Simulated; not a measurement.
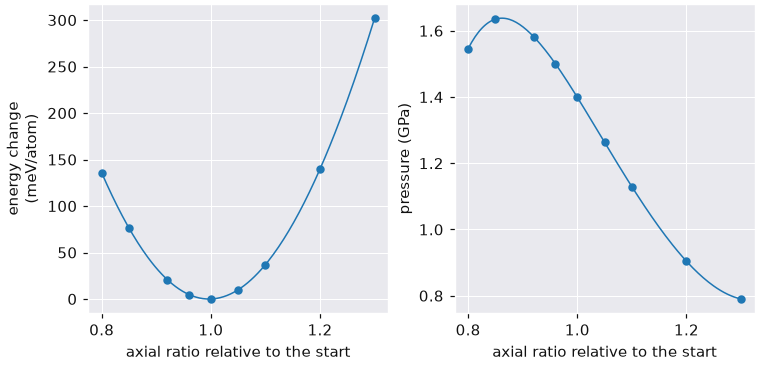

The picture above shows the energy change and pressure against relative axial ratio for RbScS₂, space group R-3m (No. 166).

The given structure:
```yaml
crystal:
  lattice:
    - [1.91495, 1.10560, 7.55200]
    - [-1.91495, 1.10560, 7.55200]
    - [0.00000, -2.21119, 7.55200]
  atoms:
    - { symbol: Rb, position: [0.00000, 0.00000, 0.00000] }
    - { symbol: Sc, position: [0.50000, 0.50000, 0.50000] }
    - { symbol: S, position: [0.22811, 0.22811, 0.22811] }
    - { symbol: S, position: [0.77189, 0.77189, 0.77189] }
```

Calculation: deformation of a crystal at fixed volume, lengths along the axis scaled against those across it, fractional coordinates fixed, by plane-wave density functional theory with PAW datasets, free energies less that of the undisturbed cell, pressure positive in compression; scalar-relativistic. Level: PBE, no spin polarisation.

wave cutoff 420 eV; k mesh 9×9×9; occupations Gaussian; smearing width 0.05 eV; k shift (0, 0, 0) (mesh steps); start as given; path axial; axis direction (0, 0, 1) (Cartesian unit vector).

> Where is the energy change lowest, and are there other minima?

The lowest computed point is at relative axial ratio 1.00 (0 meV/atom), and no other minimum shows.

> What does the pressure do across the range?

It goes from 1.546 GPa at relative axial ratio 0.80 to 0.790 GPa at 1.30, not monotonically, with a high of 1.635 GPa at 0.85.

Caveats: gap closes along the scan on a mesh chosen for the insulator; odd k mesh can miss points on the zone edge; reference crystal is not relaxed; the atomic fractions, and in a volume scan the shape, are frozen while scaling, which makes layered, chain and framework solids too stiff.

The computed values:

```
axial ratio relative to the start  energy change (meV/atom)  pressure (GPa)
                             0.80                       136           1.546
                             0.85                        76           1.635
                             0.92                        21           1.582
                             0.96                         5           1.500
                             1.00                         0           1.399
                             1.05                        10           1.263
                             1.10                        37           1.129
                             1.20                       140           0.904
                             1.30                       302           0.790
```

Timing: 9 of the runs behind this (PBE single point; inputs of 4 atoms) needed 5 to 6.1 s of wall time each (median 5.3 s), on one thread (processor not recorded). The program was a development build.
